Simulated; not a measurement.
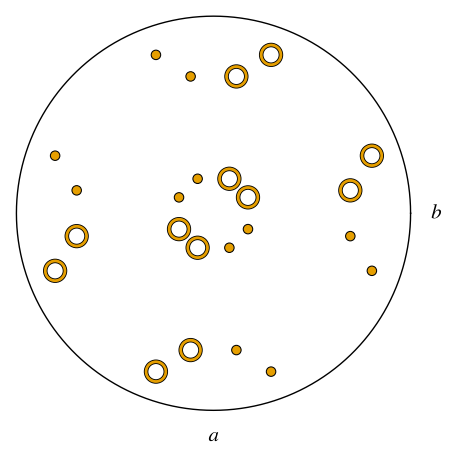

Stereographic projection: filled dots lie in the upper hemisphere, open rings in the lower. The c axis points at the viewer. The poles are all faces of one general form. Computed from the symmetry operations of a computed or model structure of composition AlAs.

Q: Identify the point group and its elements.

A: -43m (Td), order 24, cubic system: three −4 axes, four threefold axes, six mirror planes.

Q: Which physical properties does it allow?

A: It is not centrosymmetric; not polar, but piezoelectricity is allowed; it is not chiral.

Timing: the PBE single point behind this (2 atoms in its input) took 0.93 s on 4 threads of Arm Neoverse V1, with a peak memory of 0.31 GiB. The host was shared with other jobs. The program was a development build.
